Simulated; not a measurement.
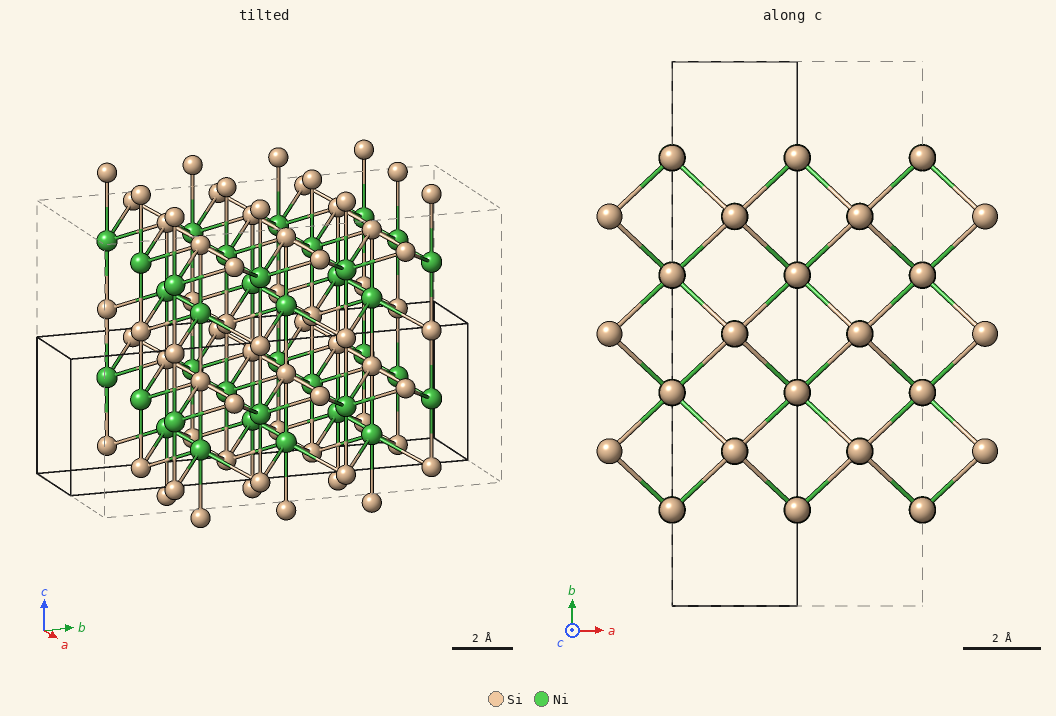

Ball-and-stick drawing of the structure, looking slightly off an axis and along the c axis. The conventional unit cell (solid box) is repeated to 2×1×2 cells. A few atoms beyond the faces are included. Cell: a = 3.258 Å, b = 14.166 Å, c = 4.709 Å, α = 90.00°, β = 90.00°, γ = 90.00°.

Formula: SiNi. It is primitive orthorhombic, space group Pmm2 (No. 25). The cell comprises 7 formula units: 7 Si, 7 Ni. The coordination, counted out to bonding distance, is Si 4 to 6 (mean 5.4) and Ni 4 to 6 (mean 5.4). Some metal-metal contacts may not be counted. The contacts within bonding distance build SiNi layers parallel to (010).

The model was built from a structure based on an entry of the Crystallography Open Database, from which, or from its relaxed cell, a slab was cut. Earlier steps of the study, as a rule a relaxation of our own, may have changed the cell and positions, so they can lie some per cent off the listed ones. An electronic-structure calculation with the program was run on it.

At this level of theory the run's own cell isn't at rest (forces up to 1.0 eV/Å), so its distances can differ from those at equilibrium, the more so the softer the solid.

Run time: the PBE single point behind this (14 atoms in its input) needed 43 s on 2 threads of Arm Neoverse V2, with a peak memory of 0.76 GiB. The command was `dft run input.yaml --threads 2 --pin off --max-ram 5120MiB --backend cpu --events-out ev --progress --plain --runs-dir out`. The host was shared, so the time is rough. The program was a development build.
